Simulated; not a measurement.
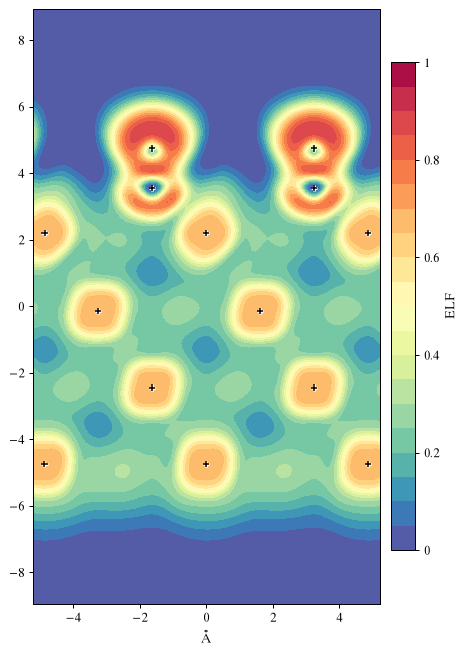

The electron localisation function on a plane through atoms (crosses mark nuclei in the plane).

Theory: DFT PBE, scalar-relativistic, plane waves, PAW.

Candidates:
A. Pt12CO (slab), a = 4.86 Å, b = 4.86 Å, c = 27.03 Å, α = 90.00°, β = 90.00°, γ = 120.00°. 
B. PbS, a = 6.01 Å, b = 6.01 Å, c = 6.01 Å, α = 90.00°, β = 90.00°, γ = 90.00°. Space group Fm-3m.
C. Si, a = 5.47 Å, b = 5.47 Å, c = 5.47 Å, α = 90.00°, β = 90.00°, γ = 90.00°. Space group Fd-3m.

> Which candidate gave the map?

Candidate A: Pt12CO on the (11̄0) plane of the calculation cell, a cut from vacuum to vacuum, which holds Pt, C and O. C–O (1.18 Å): the ELF peaks at about 0.85 between the atoms. Pt–C (2.11 Å): the ELF peaks at about 0.80 in the valence shell of C, 0.6 Å from its nucleus, and is about 0.35 at the midpoint.

Run times: 3 timed runs behind this (inputs of 2 to 14 atoms) needed 1.9 s to 2.4 min of wall time each, on 1 to 4 threads of various AMD EPYC and Intel Xeon processors. The hosts were shared, and the program was a development build.
